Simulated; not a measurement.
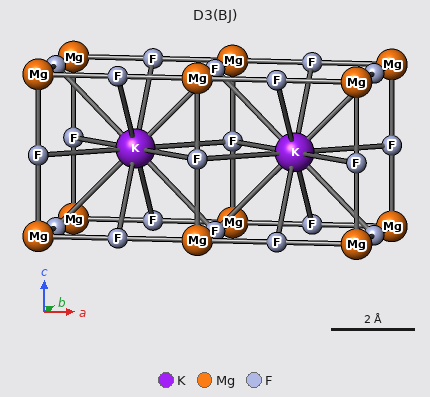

Crystalline KMgF₃ (set up in Pm-3m), relaxed (cell and atoms) with several dispersion corrections. The picture shows the result with D3(BJ). The picture is a ball-and-stick view of the cell of the calculation, repeated 2 × 1 × 1 with one cell outlined, seen slightly off an axis.

Computed with an electronic-structure code: r2SCAN, built-in PAW. Set-up: plane-wave cutoff 500 eV; k-point mesh 7 × 7 × 7; occupations fermi-dirac; smearing width 0.05 eV; no spin polarisation; cell and atoms relaxed; force threshold 0.01 eV/Å.

```json
{"dispersion correction": "D3(BJ)", "volume (Å³/atom)": "12.444", "a (Å)": "3.963"}
{"dispersion correction": "D3(BJ)-ATM", "volume (Å³/atom)": "12.492", "a (Å)": "3.968"}
{"dispersion correction": "none", "volume (Å³/atom)": "12.617", "a (Å)": "3.981"}
{"dispersion correction": "D4", "volume (Å³/atom)": "12.543", "a (Å)": "3.973"}
{"dispersion correction": "rVV10", "volume (Å³/atom)": "?", "a (Å)": "?"}
```

> Fill in the missing row.

With rVV10 the volume is the smallest of the series, below D3(BJ) (12.444). The calculation gives 12.438 Å³/atom (a = 3.962 Å). In order of volume: rVV10 ≈ D3(BJ) < D3(BJ)-ATM < D4 < none; the spread is 1.4 %.

Each member starts from this one structure; whether another phase lies lower wasn't checked.

Timing: 5 timed runs behind this (inputs of 5 atoms) took 7.5 to 13 s of wall time each (median 8.3 s), on 2 threads of Arm Neoverse V2. For example: r2SCAN cell relaxation, 7.5 s; r2SCAN+D3(BJ) cell relaxation, 7.7 s; r2SCAN+D4 cell relaxation, 8.3 s. The times give a sense of scale, and aren't a controlled comparison. The hosts were shared with other jobs. The program was a development build.
